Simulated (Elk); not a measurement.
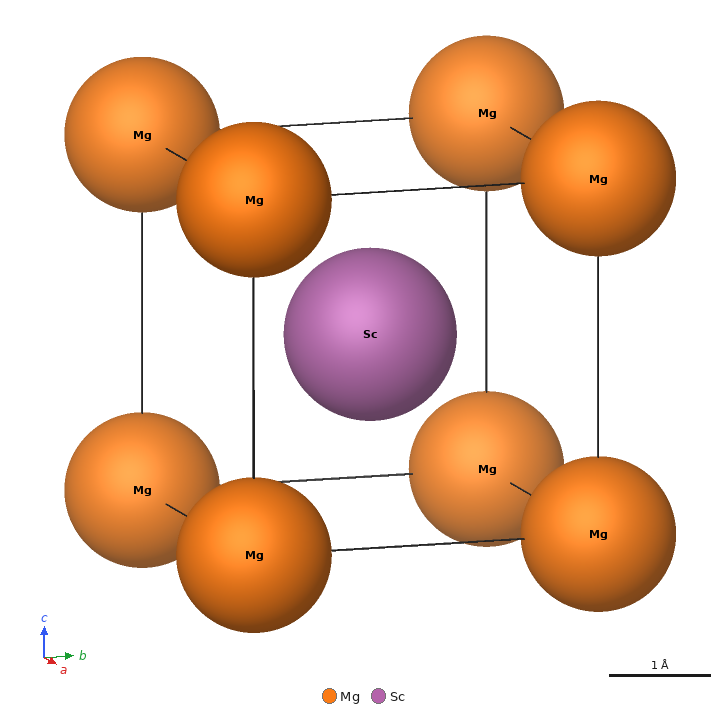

Structure drawing (spheres-only), viewed slightly off an axis. Lines trace the edges of the conventional unit cell.

Cell dimensions are a = 3.596 Å, b = 3.596 Å, c = 3.596 Å, α = 90.00°, β = 90.00°, γ = 90.00°.

What is the chemical formula?

Answer. MgSc. The cell holds 1 Mg, 1 Sc, counting shared atoms by their share.

State the space group and its number.

Answer. Pm-3m (No. 221), with Mg on 1a and Sc on 1b.

Identify the structure type.

Answer. Caesium chloride (CsCl, B2) type.

It goes back to a structure listed in the Materials Project. Earlier steps of the study may have refined or changed the cell and positions. Elk was used for an electronic-structure calculation on it.

Cost: the Elk run behind this (2 atoms in its input) needed 16 s of wall time on one thread (processor not recorded).
